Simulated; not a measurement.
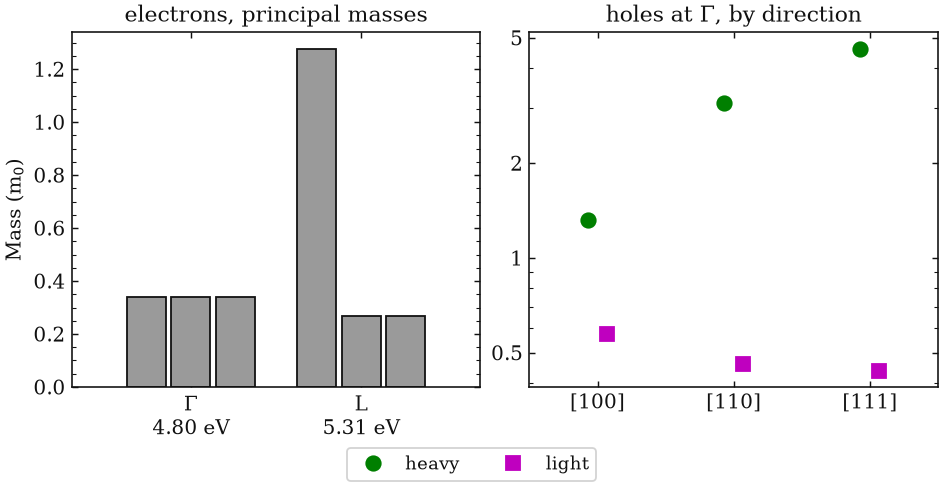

Effective masses at the band extrema of rocksalt LiBr, space group Fm-3m (No. 225), 2 atoms in the primitive cell, in a cell relaxed beforehand (cubic a = 5.412 Å), in units of the free-electron mass, from finite differences of the levels. Left, the three principal masses of each conduction valley, with its energy above the valence top; right, the masses of the bands that meet at the valence top. Each mass comes from the mean inverse mass of a pair of spin states, which spin-orbit coupling splits away from the extremum where the crystal has no centre of inversion.

Level of theory: PBEsol, all-electron LAPW, spin-orbit coupling, no magnetisation, 8×8×8 k mesh, fixed occupations.

> What are the masses of the lowest valley?

It lies at Γ, 4.80 eV above the valence top, and is isotropic with m* = 0.338.

> How do the hole masses depend on direction?

Along [100] 1.32 and 0.574; along [110] 3.11 and 0.459; along [111] 4.62 and 0.438. In the Luttinger form that is γ1 = 1.25, γ2 = 0.25 and γ3 = 0.52.

Not shown: a further valence band at Γ, 0.557 eV under the top.

| valley | energy (eV) | valleys | m1 | m2 | m3 |
| --- | --- | --- | --- | --- | --- |
| Γ | 4.80 | 1 | 0.338 | 0.338 | 0.338 |
| L | 5.31 | 4 | 1.27 | 0.269 | 0.269 |

LDA, GGA and most meta-GGA functionals understate gaps. An understated gap makes light masses too light.

The run behind this (2 atoms in its input) took 19 s of wall time on one thread of Intel Xeon Platinum 8488C (Sapphire Rapids), with a peak memory of 0.33 GiB. Command: `dft run input.yaml --threads 1 --pin off --max-ram 3072MiB --backend cpu --events-out ev --progress --plain --runs-dir out`. The host was shared, so the time is rough. The program was a development build.
